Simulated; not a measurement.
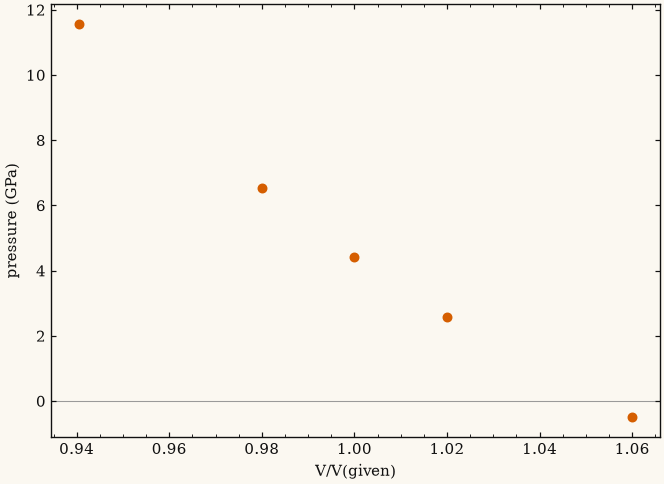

The figure shows the pressure against V/V(given).

Calculation: periodic Kohn-Sham DFT of a crystal at fixed atoms, scaled to the stated factor times the given cell; pressure positive in compression. Level: PBE.

**For which of these solids was it computed?**
A. Al, Fd-3m (No. 227), 27.6 Å³/atom
B. Si, Imma (No. 74), 13.6 Å³/atom
C. CdAg, Pm-3m (No. 221), 18.5 Å³/atom

C, CdAg: pressure from −0.5 GPa to 11.6 GPa. The others give: Si, pressure from 8.0 GPa to 25.6 GPa; Al, pressure from −1.349 GPa to 1.654 GPa.

For Si, limits of the calculation: no gap: field gradients move with the k mesh; the volumes run don't bracket the minimum of the energy, so any equilibrium value is extrapolated; the atomic fractions, and in a volume scan the shape, are frozen while scaling, which makes layered, chain and framework solids too stiff.

Cost: 15 timed runs behind this (inputs of 2 atoms) took 1.1 to 33 s of wall time each (median 5.7 s), on one thread of Arm Neoverse V1 (where recorded). Some hosts were shared with other jobs. The program was a development build.
